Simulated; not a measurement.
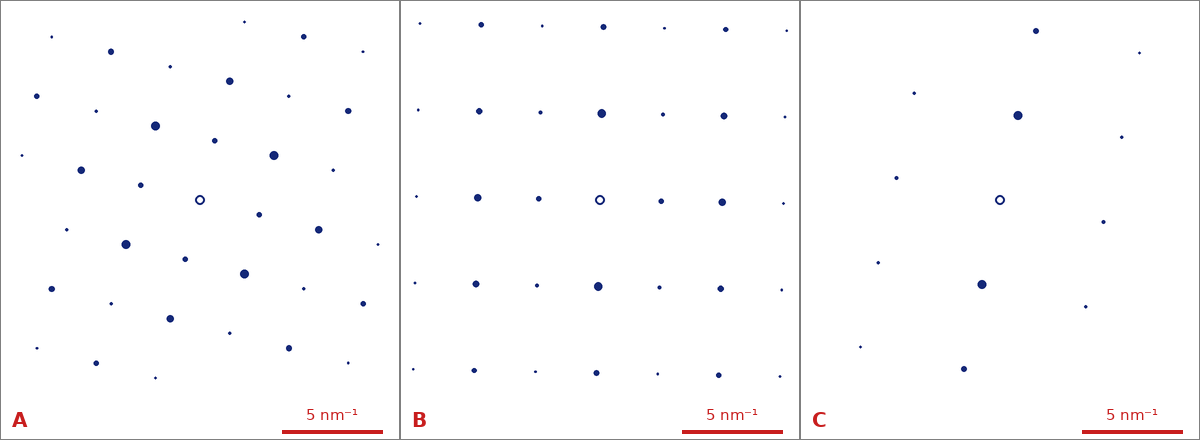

Computed electron diffraction patterns, 120 kV, single scattering only, B = 0.5 Å².

All three come from ZrCu, space group Pm-3m (No. 221), a = 3.27 Å. Structure: the end point of a relaxation with the program, DFT PBE, scalar-relativistic, plane waves, PAW.

```
Zr Cu
1.0
     3.27065    0.00000    0.00000
     0.00000    3.27065    0.00000
     0.00000    0.00000    3.27065
Zr Cu
1 1
Direct
  0.50000 0.50000 0.50000
  0.00000 0.00000 0.00000
```

### Assign the zone axes [001], [110], [211] to A, B and C.

A is [001]: square net of 1 0 0 at d = 3.27 Å and 0 1 0 at d = 3.27 Å, at 90.0°. B is [110]: rectangular net of 0 0 1 at d = 3.27 Å and 1 -1 0 at d = 2.31 Å, at 90.0°. C is [211]: rectangular net of 0 -1 1 at d = 2.31 Å and -1 1 1 at d = 1.89 Å, at 90.0°.

Timing: the PBE cell relaxation behind this (2 atoms in its input) took 94 s (wall time) on one thread (processor not recorded). The program was a development build.
